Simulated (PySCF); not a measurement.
AlCo: charges calculation (part 2 of 2)

AlCo (Pm-3m, 2 atoms in the cell); Kohn-Sham DFT of a periodic cell in Gaussian orbitals, LDA, DZVP-MOLOPT-SR/GTH-PBE, spin-polarised (PySCF 2.14.0); 2×2×2 k-mesh, fermi-dirac of 0.05 eV, collinear spins. The structure derives from a Materials Project entry. It belongs to a series of runs on one base structure; here: functional = LDA.

Geometry of the input (Å; fractional positions):
```
2.8194  0.0000  0.0000
0.0000  2.8194  0.0000
0.0000  0.0000  2.8194
Co 0.5000  0.5000  0.5000
Al 0.0000  0.0000  0.0000
```

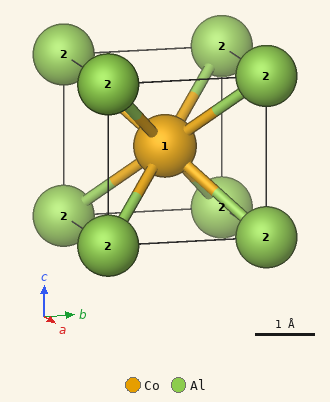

The structure (ball-and-stick view of the cell of the calculation, seen slightly off an axis; atoms are numbered from 1 in the order of the input). An atom can appear more than once, as a periodic image.

Log, continued:
```
    sigma = 0.01  Optimized mu_alpha = 0.614710333338  entropy = 1.40723018189
    sigma = 0.01  Optimized mu_beta  = 0.517575839976  entropy = 1.40723018189
nelec by numeric integration = [11.  9.]
    Total E(T) = -147.260689083608  Free energy = -147.274761385427  E0 = -147.267725234517
Extra cycle  E= -147.260689083608  delta_E= -1.48e-06  |g|= 0.0011  |ddm|= 0.00981
converged SCF energy = -147.260689083608

******** <class 'pyscf.pbc.scf.smearing.SmearingKsymAdaptedKUKS'> ********
method = SmearingKsymAdaptedKUKS
initial guess = minao
damping factor = 0.85
level_shift factor = 0
DIIS = <class 'pyscf.scf.diis.CDIIS'>
diis_start_cycle = 12
diis_space = 8
diis_damp = 0
SCF conv_tol = 1e-07
SCF conv_tol_grad = None
SCF max_cycles = 60
direct_scf = True
direct_scf_tol = 1e-13

******** PBC SCF flags ********
N kpts (BZ) = 8
N kpts (IBZ) = 4
Exchange divergence treatment (exxdiv) = ewald
    madelung (= occupied orbital energy shift) = 0.26626790404021566
    Total energy shift due to Ewald probe charge = -1/2 * Nelec*madelung = -2.6626790404
DF object = <pyscf.pbc.df.fft.FFTDF object>
number of electrons per unit cell  alpha = 88 beta = 72
XC functionals = LDA_X,LDA_C_PW
small_rho_cutoff = 0
Uniform grid, mesh = [39 39 39]
Set gradient conv threshold to 0.000316228
nelec by numeric integration = [11.  9.]
    Total E(T) = -147.260689083608  Free energy = -147.26327482685  E0 = -147.261981955229
init E= -147.260689083608
    sigma = 0.00183747  Optimized mu = 0.527304178274  entropy = 0.372060551645
nelec by numeric integration = [10.625  9.375]
    Total E(T) = -147.291064031924  Free energy = -147.291747682026  E0 = -147.291405856975
cycle= 1 E= -147.291064031924  delta_E= -0.0304  |g|= 0.402  |ddm|= 1.38
    sigma = 0.00183747  Optimized mu = 0.538189881975  entropy = 0.364542889615
nelec by numeric integration = [10.625  9.375]
    Total E(T) = -147.297485862586  Free energy = -147.29815569921  E0 = -147.297820780898
cycle= 2 E= -147.297485862586  delta_E= -0.00642  |g|= 0.113  |ddm|= 0.172
    sigma = 0.00183747  Optimized mu = 0.540469683384  entropy = 0.362615908389
nelec by numeric integration = [10.625  9.375]
    Total E(T) = -147.298019568481  Free energy = -147.298685864334  E0 = -147.298352716408
cycle= 3 E= -147.298019568481  delta_E= -0.000534  |g|= 0.0362  |ddm|= 0.0535
    sigma = 0.00183747  Optimized mu = 0.5404414241  entropy = 0.362287546935
nelec by numeric integration = [10.625  9.375]
    Total E(T) = -147.298081108338  Free energy = -147.298746800837  E0 = -147.298413954588
cycle= 4 E= -147.298081108338  delta_E= -6.15e-05  |g|= 0.0208  |ddm|= 0.0203
    sigma = 0.00183747  Optimized mu = 0.539859785651  entropy = 0.362386767003
nelec by numeric integration = [10.625  9.375]
    Total E(T) = -147.298100991496  Free energy = -147.298766866309  E0 = -147.298433928903
cycle= 5 E= -147.298100991496  delta_E= -1.99e-05  |g|= 0.0176  |ddm|= 0.0119
    sigma = 0.00183747  Optimized mu = 0.539201675134  entropy = 0.36258610252
nelec by numeric integration = [10.625  9.375]
    Total E(T) = -147.298114094887  Free energy = -147.298780335973  E0 = -147.29844721543
cycle= 6 E= -147.298114094887  delta_E= -1.31e-05  |g|= 0.0155  |ddm|= 0.0092
    sigma = 0.00183747  Optimized mu = 0.538589202202  entropy = 0.36279652048
nelec by numeric integration = [10.624999  9.375001]
    Total E(T) = -147.298124008217  Free energy = -147.298790635939  E0 = -147.298457322078
cycle= 7 E= -147.298124008217  delta_E= -9.91e-06  |g|= 0.0136  |ddm|= 0.00772
    sigma = 0.00183747  Optimized mu = 0.538047204625  entropy = 0.362995288625
nelec by numeric integration = [10.624999  9.375001]
    Total E(T) = -147.298131637153  Free energy = -147.298798630106  E0 = -147.29846513363
cycle= 8 E= -147.298131637153  delta_E= -7.63e-06  |g|= 0.0119  |ddm|= 0.00662
    sigma = 0.00183747  Optimized mu = 0.537574733765  entropy = 0.363177855299
nelec by numeric integration = [10.624998  9.375002]
    Total E(T) = -147.298137519618  Free energy = -147.298804848032  E0 = -147.298471183825
cycle= 9 E= -147.298137519618  delta_E= -5.88e-06  |g|= 0.0105  |ddm|= 0.00571
    sigma = 0.00183747  Optimized mu = 0.537164752532  entropy = 0.363344459297
nelec by numeric integration = [10.624998  9.375002]
    Total E(T) = -147.29814205383  Free energy = -147.298809688374  E0 = -147.298475871102
cycle= 10 E= -147.29814205383  delta_E= -4.53e-06  |g|= 0.00918  |ddm|= 0.00493
    sigma = 0.00183747  Optimized mu = 0.536809458216  entropy = 0.363496419284
nelec by numeric integration = [10.624997  9.375003]
    Total E(T) = -147.29814554499  Free energy = -147.298813458756  E0 = -147.298479501873
cycle= 11 E= -147.29814554499  delta_E= -3.49e-06  |g|= 0.00806  |ddm|= 0.00427
    sigma = 0.00183747  Optimized mu = 0.53475715388  entropy = 0.364547903108
nelec by numeric integration = [10.624975  9.375025]
    Total E(T) = -147.298156309956  Free energy = -147.298826155792  E0 = -147.298491232874
cycle= 12 E= -147.298156309956  delta_E= -1.08e-05  |g|= 0.00163  |ddm|= 0.0248
    sigma = 0.00183747  Optimized mu = 0.534530362156  entropy = 0.364838909243
nelec by numeric integration = [10.62497  9.37503]
    Total E(T) = -147.298156440972  Free energy = -147.298826821523  E0 = -147.298491631248
cycle= 13 E= -147.298156440972  delta_E= -1.31e-07  |g|= 0.000397  |ddm|= 0.00467
    sigma = 0.00183747  Optimized mu = 0.534487986379  entropy = 0.364912677212
nelec by numeric integration = [10.624968  9.375032]
    Total E(T) = -147.298156342114  Free energy = -147.298826858211  E0 = -147.298491600163
cycle= 14 E= -147.298156342114  delta_E= 9.89e-08  |g|= 0.000269  |ddm|= 0.00143
    sigma = 0.00183747  Optimized mu = 0.534431483057  entropy = 0.364950659728
```

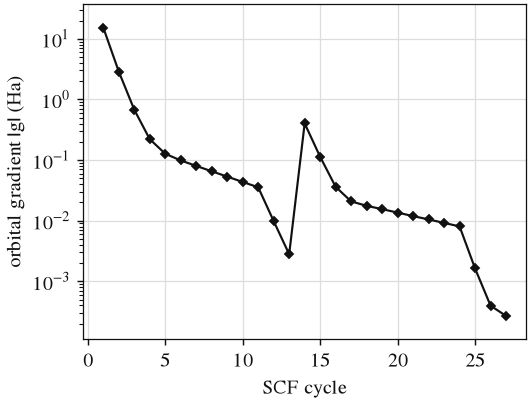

Convergence of the self-consistent field: orbital gradient |g| against the SCF cycle. All cycles printed in the log are drawn one after another.

```
nelec by numeric integration = [10.624968  9.375032]
    Total E(T) = -147.298156231612  Free energy = -147.298826817501  E0 = -147.298491524556
Extra cycle  E= -147.298156231612  delta_E= 1.11e-07  |g|= 0.00102  |ddm|= 0.000835
converged SCF energy = -147.298156231612
levels (eV)
k  0.0000  0.0000  0.0000 u  -84.403 -43.912 -43.912 -43.912 3.589 10.904 10.904 13.270 13.270 13.270 21.157 21.157 21.157 23.900 23.900 34.147 37.342 37.342
k  0.0000  0.0000  0.0000 d  -82.642 -42.217 -42.217 -42.217 3.627 12.217 12.217 14.424 14.424 14.424 21.200 21.200 21.200 24.401 24.401 34.510 37.397 37.397
k  0.5000  0.0000  0.0000 u  -84.407 -43.960 -43.908 -43.908 7.884 8.121 11.441 12.436 12.436 13.384 14.075 23.834 25.793 25.793 27.232 27.232 31.896 33.266
k  0.5000  0.0000  0.0000 d  -82.646 -42.269 -42.212 -42.212 8.112 8.121 12.951 13.450 13.450 14.559 15.777 23.754 25.914 25.914 27.401 27.401 32.028 33.471
k  0.5000  0.5000  0.0000 u  -84.407 -43.954 -43.954 -43.904 9.253 10.980 12.201 12.201 12.612 12.612 13.519 16.812 18.282 28.373 31.634 31.634 32.816 34.004
k  0.5000  0.5000  0.0000 d  -82.645 -42.263 -42.263 -42.208 9.667 12.023 12.236 12.236 13.667 13.667 15.390 17.764 19.028 28.284 31.849 31.849 32.720 34.207
k  0.5000  0.5000  0.5000 u  -84.423 -43.950 -43.950 -43.950 10.388 10.388 10.388 13.554 13.554 17.238 17.238 17.238 19.521 20.341 20.341 20.341 23.883 43.971
k  0.5000  0.5000  0.5000 d  -82.663 -42.258 -42.258 -42.258 11.001 11.001 11.001 15.432 15.432 17.381 17.381 17.381 19.424 20.918 20.918 20.918 24.289 43.860
Mulliken charges [-0.91088  0.91088]
Mulliken moments [ 1.34574 -0.0958 ]
 ** Mulliken pop alpha/beta on meta-lowdin orthogonal AOs **
 ** Mulliken pop       alpha | beta **
pop of  0 Co 3s        0.99881 | 0.99884
pop of  0 Co 4s        0.27861 | 0.29836
pop of  0 Co 5s        0.00060 | 0.00108
pop of  0 Co 3px       0.99997 | 0.99990
pop of  0 Co 3py       0.99997 | 0.99990
pop of  0 Co 3pz       0.99997 | 0.99990
pop of  0 Co 4px       0.00554 | 0.00493
pop of  0 Co 4py       0.00554 | 0.00493
pop of  0 Co 4pz       0.00554 | 0.00493
pop of  0 Co 3dxy      0.91255 | 0.80782
pop of  0 Co 3dyz      0.91255 | 0.80782
pop of  0 Co 3dz^2     0.95498 | 0.45071
pop of  0 Co 3dxz      0.91255 | 0.80782
pop of  0 Co 3dx2-y2    0.95498 | 0.45071
pop of  0 Co 4dxy      0.00061 | 0.00143
pop of  0 Co 4dyz      0.00061 | 0.00143
pop of  0 Co 4dz^2     0.00158 | 0.00436
pop of  0 Co 4dxz      0.00061 | 0.00143
pop of  0 Co 4dx2-y2    0.00158 | 0.00436
pop of  0 Co 4f-3      0.00045 | 0.00041
pop of  0 Co 4f-2      0.00000 | 0.00000
pop of  0 Co 4f-1      0.00032 | 0.00029
pop of  0 Co 4f+0      0.00064 | 0.00060
pop of  0 Co 4f+1      0.00032 | 0.00029
pop of  0 Co 4f+2      0.00013 | 0.00011
pop of  0 Co 4f+3      0.00045 | 0.00041
pop of  1 Al 3s        0.53842 | 0.56411
pop of  1 Al 4s        0.00060 | 0.00058
pop of  1 Al 3px       0.37110 | 0.37527
pop of  1 Al 3py       0.37110 | 0.37527
pop of  1 Al 3pz       0.37110 | 0.37527
pop of  1 Al 4px       0.00180 | 0.00170
pop of  1 Al 4py       0.00180 | 0.00170
pop of  1 Al 4pz       0.00180 | 0.00170
pop of  1 Al 3dxy      0.00245 | 0.00395
pop of  1 Al 3dyz      0.00245 | 0.00395
pop of  1 Al 3dz^2     0.00522 | 0.00741
pop of  1 Al 3dxz      0.00245 | 0.00395
pop of  1 Al 3dx2-y2    0.00522 | 0.00741
In total            10.62497 | 9.37503
 ** Mulliken atomic charges   ( Nelec_alpha | Nelec_beta ) **
charge of  0Co =      0.39779  (     8.94945      7.65276 )
charge of  1Al =     -0.39779  (     1.67552      1.72227 )
```

Key numbers:

| quantity | value |
| --- | --- |
| outcome | converged |
| space group (tolerance 0.01 Å) | Pm-3m (221) |
| electrons treated | 20 |
| free energy | −4008.2053 eV |
| total energy | −4008.1870 eV |
| Fermi energy | 14.543 eV |
| gap on the k-point mesh | none (metallic) |
| net moment of the cell | 1.25 μB |

Notes:

Points of doubt noted for this run: coarse mesh. The k-point mesh may be coarse for a cell of this size, so the results may not be converged.
